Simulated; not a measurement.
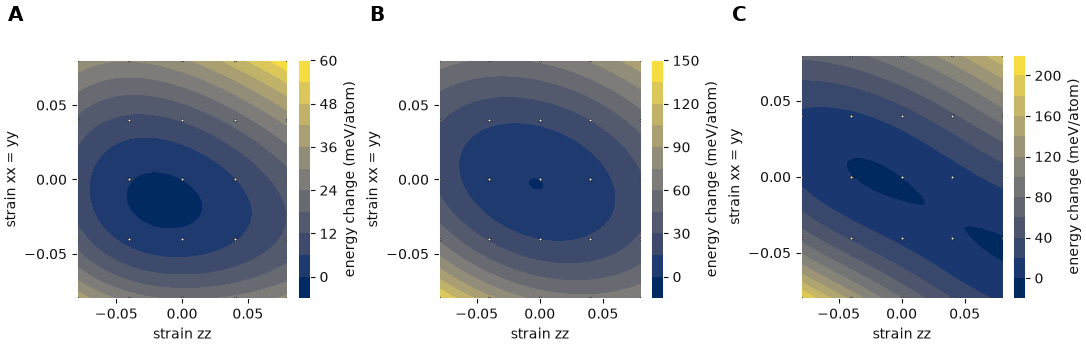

Each panel shows the map of the energy change over strain zz and strain xx = yy for one of these solids: Li₂S, Fm-3m (No. 225), 15.5 Å³/atom; LiH, Fm-3m (No. 225), 8.4 Å³/atom; TiH₂, I4/mmm (No. 139), 7.3 Å³/atom.

Computed with an electronic-structure code: biaxial strain in the xy plane and strain along z of a crystal, fractional coordinates fixed, by plane-wave density functional theory with PAW datasets, free energies less that of the undisturbed cell, pressure positive in compression. Level: r2SCAN, no spin polarisation.

**Match the panels to the solids.**

A is LiH (energy change from 0.00 meV/atom to 59.06 meV/atom); B is Li₂S (energy change from 0 meV/atom to 137 meV/atom); C is TiH₂ (energy change from 0 meV/atom to 203 meV/atom).

For Li₂S, limits of the calculation: reference crystal is not relaxed.

For LiH, limits of the calculation: reference crystal is not relaxed.

For TiH₂, limits of the calculation: reference crystal is not relaxed.

Timing: 75 of the runs behind this (r2SCAN single point; inputs of 2 to 3 atoms) needed 0.9 to 34 s of wall time each (median 3.3 s), on one thread of Arm Neoverse V1 or Arm Neoverse V2. The hosts were shared, and the program was a development build.
